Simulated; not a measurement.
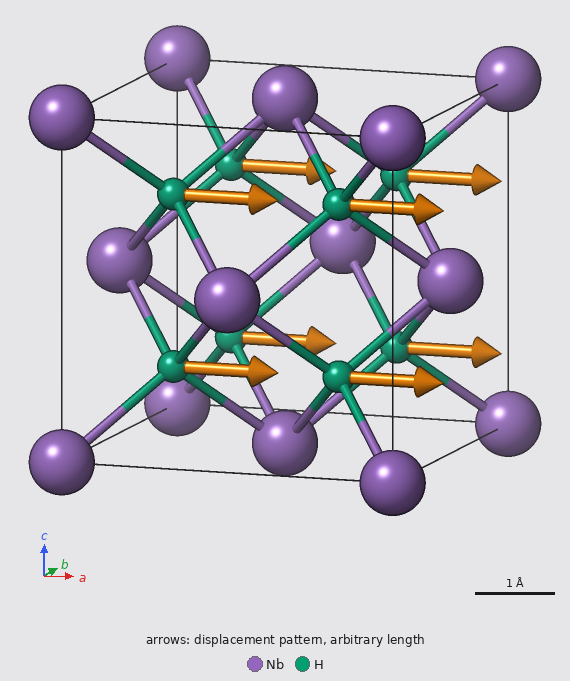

Normal modes of crystalline NbH2 at 0.98 times its rest volume, space group Fm-3m (No. 225), at the zone centre. The optical levels lie at 1167 (×3), 1344 (×3) cm⁻¹. One mode is drawn. Displacements are drawn as orange arrows; their common scale and sign are arbitrary. A ball-and-stick model of the conventional cell (4 times the calculation's cell), seen slightly off an axis. Lengths and directions refer to the drawn axes.

Level of theory: DFT LDA, scalar-relativistic, plane waves, PAW. (plane-wave cutoff 420 eV; k-point mesh 16 × 16 × 16; occupations fermi dirac; smearing width 0.15 eV; no spin polarisation)

The frequencies depend somewhat on the k-mesh and the smearing.

**To which level does it belong?**

The level at 1167 cm⁻¹. This is the T₁u mode (triply degenerate; one member of the set is drawn), the lowest optical level, infrared-active by symmetry. The Nb atoms hardly move; the H sublattice moves as a whole against them, along a; the kinetic energy is shared as H 98 %, Nb 2 %. In this calculation the crystal has no gap, so free carriers would screen its infrared response.

Run time: the LDA phonon run behind this needed 25 s (wall time) on one thread of Arm Neoverse V1, with a peak memory of 0.52 GiB. Command: `dft run input.yaml --threads 1 --pin off --max-ram 3072MiB --backend cpu --events-out ev --progress --plain --runs-dir out`. The host was shared, so the time is rough. The program was a development build.
